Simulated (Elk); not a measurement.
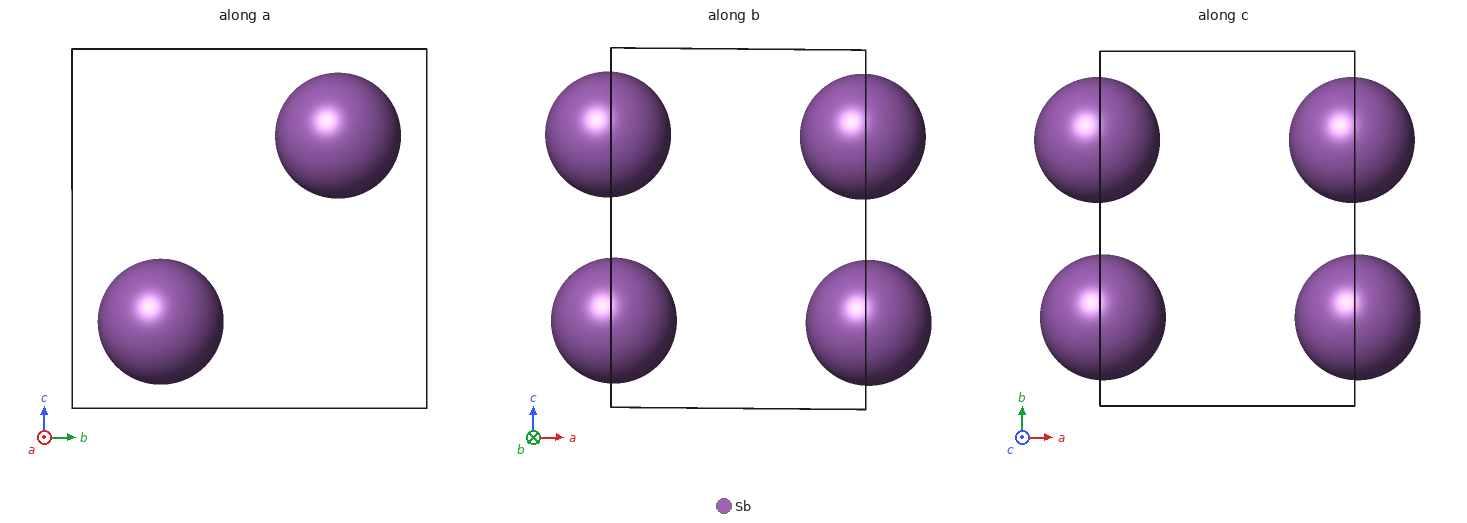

Shown here is a spheres-only view of the crystal, taken along the a axis, along the b axis and along the c axis. One conventional unit cell is framed, with atoms on its boundary repeated.

Size of the cell: a = 3.10 Å, b = 4.32 Å, c = 4.38 Å, α = 90.00°, β = 90.51°, γ = 90.00°.

### Determine the atoms per cell.

2 (antimony), counting shared atoms by their share.

### State the space group and its number.

P2_1/m (No. 11), with Sb on 2e.

Its origin is a structure listed in the Materials Project. The cell was then strained or its atoms displaced on purpose. Elk was used for an electronic-structure calculation on it.

Timing: the Elk run behind this (2 atoms in its input) needed 35 s (wall time) on one thread of Arm Neoverse N1. Launch command: `OMP_NUM_THREADS=1 elk`. The host was shared with other jobs, which can slow a run.
